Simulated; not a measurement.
Ta (slab)

Input

```
crystal:
  lattice:
    - [2.8741561385, 0.0, 0.0]
    - [-0.9580520462, 2.7097803943, 0.0]
    - [0.0, 0.0, 24.3869546405]
  atoms:
    - { symbol: Ta, position: [0.5, 0.5, 0.307541475] }
    - { symbol: Ta, position: [0.0, 0.0, 0.4037707375] }
    - { symbol: Ta, position: [0.5, 0.5, 0.5] }
    - { symbol: Ta, position: [0.0, 0.0, 0.5962292625] }
    - { symbol: Ta, position: [0.5, 0.5, 0.692458525] }
basis:
  ecutwfc: 420
kpoints:
  mp_grid: { grid: [13, 13, 1] }
hamiltonian:
  xc: pbe
scf:
  occupations: { method: gaussian, width: 0.1 }
output:
  forces: true
  eigenvalues: true
  write_density: true
  write_potential: true
  elf: true
  volumetric_format: npy
relax:
  adjacent_minimum: "off"
  f_tol: 0.02
  max_steps: 60
efield:
  axis: 3
  dipole_correction: true
  ramp_width: 0.04
```

Launched as:

```sh
dft run input.yaml --threads 1 --pin off --max-ram 2560MiB --backend cpu --events-out ev --progress --plain --runs-dir out
```

The fields are those of the run's last geometry, not of the input's.

Computed without spin polarisation.

Theory: DFT PBE, scalar-relativistic, plane waves, PAW.

> Predict the valence pseudo-density and electron localisation function between the atoms.

Ta–Ta (2.87 Å): the density is about 0.31 e/Å³ at the midpoint; the ELF is about 0.35 at the midpoint.

> Does the calculation make it a metal, or give it a gap?

It has no gap at the Fermi level at this level of theory.

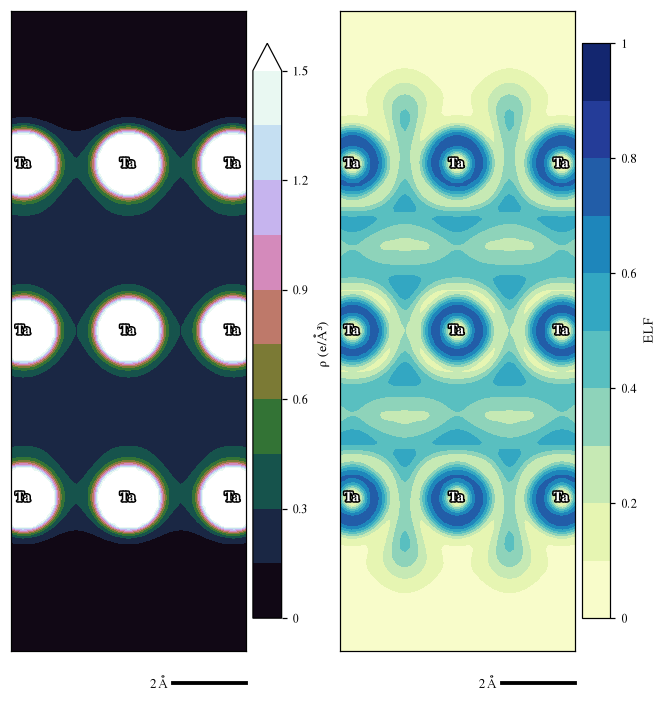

Computed valence pseudo-density and electron localisation function on the (010) plane of the calculation cell, a cut from vacuum to vacuum, in this order. 

In a PAW calculation such maps are meaningful between the atoms, not at the nuclei.

Time and hardware: the PBE relaxation behind this (5 atoms in its input) took 2.9 min (wall time) on one thread of Intel Xeon Platinum 8488C (Sapphire Rapids), with a peak memory of 0.59 GiB. The host was shared with other jobs. The program was a development build.
